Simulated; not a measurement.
Consider LiNbO₂.

Input

```
crystal:
  lattice:
    - [2.8472043178, 0.0, 0.0]
    - [-1.4236021589, 2.465751269, 0.0]
    - [0.0, 0.0, 10.2668294895]
  atoms:
    - { symbol: Li, position: [-0.1263357355, -0.2526714709, 0.0] }
    - { symbol: Li, position: [0.1263357355, 0.2526714709, 0.5] }
    - { symbol: Nb, position: [0.3333333333, 0.6666666667, 0.75] }
    - { symbol: Nb, position: [0.6666666667, 0.3333333333, 0.25] }
    - { symbol: O, position: [0.326258064, 0.652516128, 0.1237808033] }
    - { symbol: O, position: [0.673741936, 0.347483872, 0.6237808033] }
    - { symbol: O, position: [0.3404086027, 0.6808172053, 0.3762191967] }
    - { symbol: O, position: [0.6595913973, 0.3191827947, 0.8762191967] }
basis:
  ecutwfc: 520.0
kpoints:
  mp_grid: { grid: [12, 12, 4] }
hamiltonian:
  xc: pbe
  pseudopotentials: { kind: paw, paw: { folder: soft_1 } }
scf:
  occupations: { method: gaussian, width: 0.05 }
output:
  forces: true
  stress: true
  eigenvalues: true
  write_density: true
  write_potential: true
  elf: true
  volumetric_format: npy
```

Run with:

```sh
dft run input.yaml --threads 2 --pin off --max-ram 4096MiB --backend cpu --events-out ev --progress --plain --runs-dir out
```

Below, planes, directions and counts refer to the conventional cell (a = 2.85 Å, b = 4.93 Å, c = 10.27 Å, α = 90.00°, β = 90.00°, γ = 90.00°).

Space group Cmc2₁; a point of a scan over the structure, not its minimum; changed on purpose from its base cell (mode 8 frozen in at -0.639 Å, equal normal strain along x, y and z -0.0250); not relaxed (largest force 1.8 eV/Å); computed pressure about 25 GPa in this cell; PAW files of the earlier set (soft_1).

Theory: DFT PBE, scalar-relativistic, plane waves, PAW.

> What will maps of the valence pseudo-density and electron localisation function show?

Li–O (1.65 Å): the density is about 0.73 e/Å³ at the midpoint; the ELF peaks at about 0.85 in the valence shell of O, 0.6 Å from its nucleus, and falls to about 0.20 next to Li (a closed-shell, largely ionic contact).
Nb–O (2.07 Å): ρ is about 0.73 e/Å³ halfway; the ELF peaks at about 0.80 in the valence shell of O, 0.6 Å from its nucleus, and drops to about 0.20 between the two atoms; no shared electron pair shows on this line.
Nb–O (2.12 Å): ρ is about 0.64 e/Å³ halfway; the ELF peaks at about 0.80 in the valence shell of O, 0.6 Å from its nucleus, and drops to about 0.20 between the two atoms; no localised pair shows between them.
The ELF has a maximum of about 0.80 in the space between the atoms, on no atom or two-centre bond.

> Metal or insulator at this level of theory?

It is gapped, with a Kohn–Sham gap of 1.8 eV on the k-point mesh (the band edges may lie off the mesh, which would make the gap smaller).

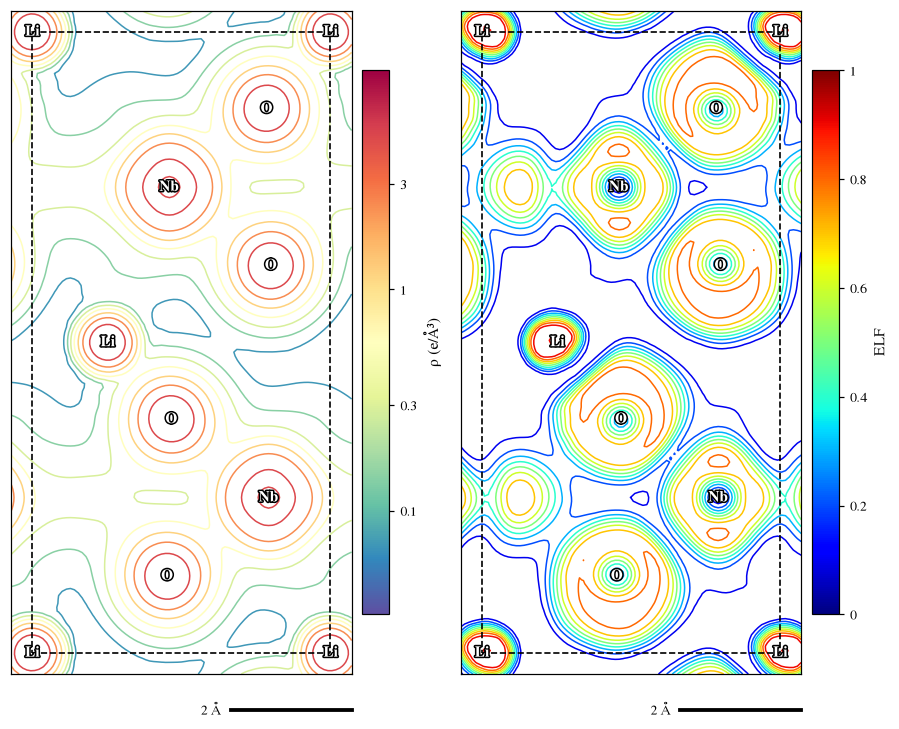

Computed valence pseudo-density and electron localisation function on the (100) plane of the conventional cell, in this order. 

Core electrons are frozen (PAW), and the valence fields are smoothed inside the atomic spheres.

Run time: a run of the PBE single point behind this (8 atoms in its input) took 47 s of wall time on 2 threads of Arm Neoverse N1, with a peak memory of 0.57 GiB. The host was shared with other jobs. The program was a development build.
